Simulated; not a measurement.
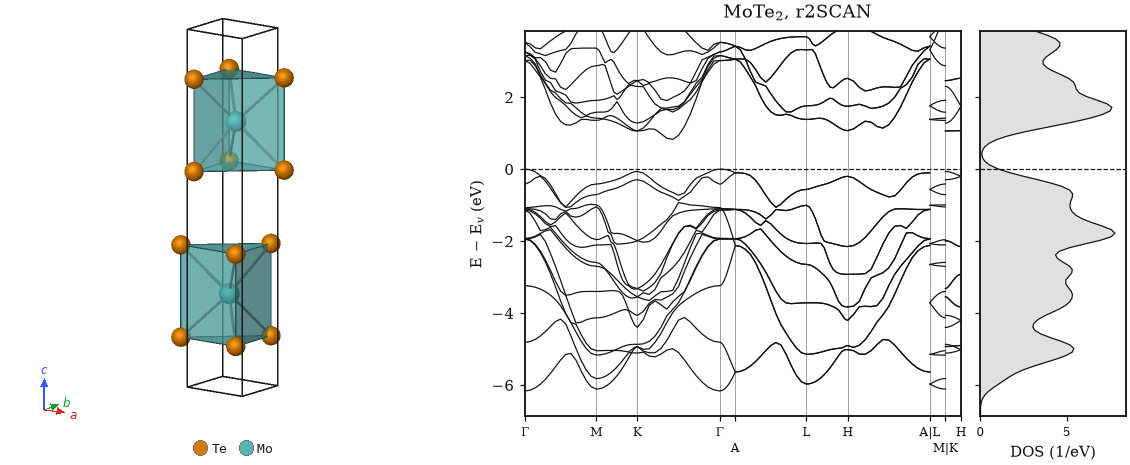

Band structure and density of states, beside the structure. Energies are counted from the top of the valence band. The DOS curve is built from the levels of the k mesh with Gaussians 0.55 eV wide, which also blur the band edges; ripples of that width can come from the mesh.

The material is MoTe$_{2}$, space group P6_3/mmc, 6 atoms in the cell; a = 3.518 Å, c = 13.974 Å (hexagonal axes).

Method: r2SCAN, built-in PAW, no spin polarisation, no spin-orbit coupling, 9×9×2 k mesh, 500 eV cutoff.

> Read off the fundamental gap and say whether it is direct.

The material is gapped. The gap along this path is 0.82 eV and indirect, from the valence-band top at Γ to the conduction-band bottom between K and Γ; the smallest direct gap is 1.13 eV, at K. At K the top valence band lies only 0.07 eV lower.

> How much do the top valence band and the lowest conduction band disperse along the path?

The top valence band spans 1.1 eV and the lowest conduction band 2.2 eV.

Spin-orbit coupling is left out, which matters for Te and Mo. The PAW data sets were made with another functional. LDA, GGA and most meta-GGA functionals understate gaps.

Timing: the r2SCAN band structure behind this (6 atoms in its input) took 51 s (wall time) on 2 threads of Intel Xeon at 2.5 GHz (Skylake/Cascade Lake), with a peak memory of 1.1 GiB. The command was `dft run input.yaml --threads 2 --pin off --max-ram 5632MiB --backend cpu --events-out ev --progress --plain --runs-dir out`. The host was shared, and the program was a development build.
